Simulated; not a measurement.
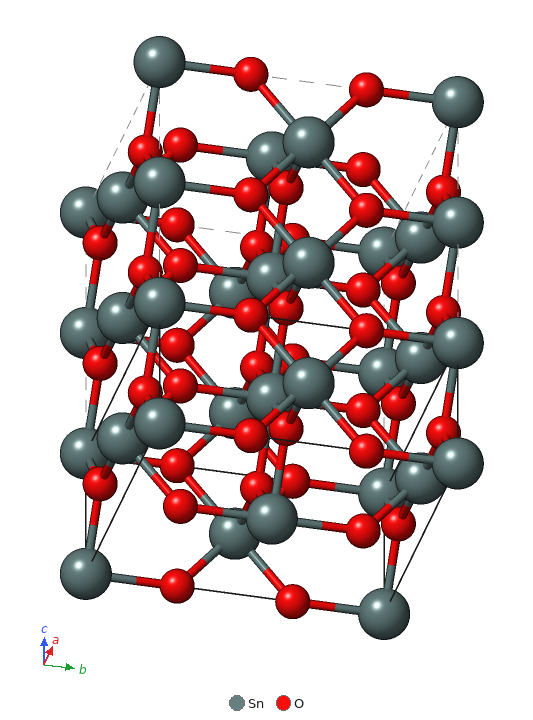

The structure above is drawn in ball-and-stick style and viewed from a general direction. The conventional unit cell (solid box) is repeated to 1×1×3 cells.

SnO2, space group C2/m (No. 12), a = 6.80 Å, b = 6.87 Å, c = 3.19 Å, α = 90.00°, β = 91.87°, γ = 90.00°.

The numbers come from an electronic-structure code, DFT r2SCAN, scalar-relativistic, plane waves, PAW, using a 500 eV plane-wave basis, k-points about 0.23 Å⁻¹ apart, Gaussian smearing of 0.02 eV, no spin polarisation.

### What is the electronic character?

A semiconductor at this level, with a gap of 1.52 eV.

### Under what pressure is the structure?

The computed pressure is -4.4 GPa (stretched: it would shrink). The stress isn't hydrostatic: its largest component is 7.2 GPa in size.

Starting structure: a structure listed in the Materials Project. The cell was then strained or its atoms displaced on purpose. It went into a calculation with the program.

At this level of theory the cell isn't at rest (stretched, at -4 GPa), so its distances can differ from those at equilibrium, the more so the softer the solid.

Timing: the run behind this (12 atoms in its input, 2 SCF iterations) took 30 s (wall time) on 2 threads of Intel Xeon 6975P-C (Granite Rapids), with a peak memory of 1.2 GiB. The host was shared, so the time is rough. The program was a development build.
